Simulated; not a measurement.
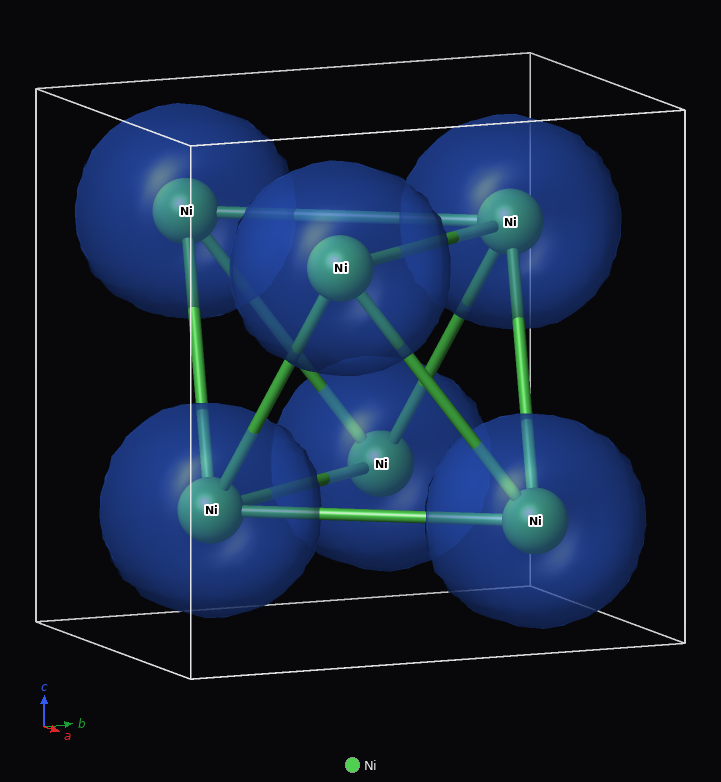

Figure. Ni. Isosurface of the spin density at +0.04 e/Å³ (blue), seen slightly off an axis. Sticks mark near contacts.

Space group Cmcm; a cell that goes back to a database of computed crystals (as listed there, or changed since), not necessarily the ambient phase; the SCF solution may not be the lowest one; PAW files of the earlier set (soft_1); spin-polarised.

The calculation used DFT PBE, scalar-relativistic, plane waves, PAW.

Which atoms carry the moments, and with what signs?

Answer. The largest spin moments sit on Ni: +0.7 μB (×4) in one cell of 4 atoms: parallel main moments (a ferromagnetic arrangement) in this solution. The cell of the calculation (2 atoms) carries 1.2 μB of net spin moment.

Run time: the PBE relaxation behind this (2 atoms in its input) took 2.4 min on 2 threads of Arm Neoverse V1, with a peak memory of 1 GiB. The host was shared, so the time is rough. The program was a development build.
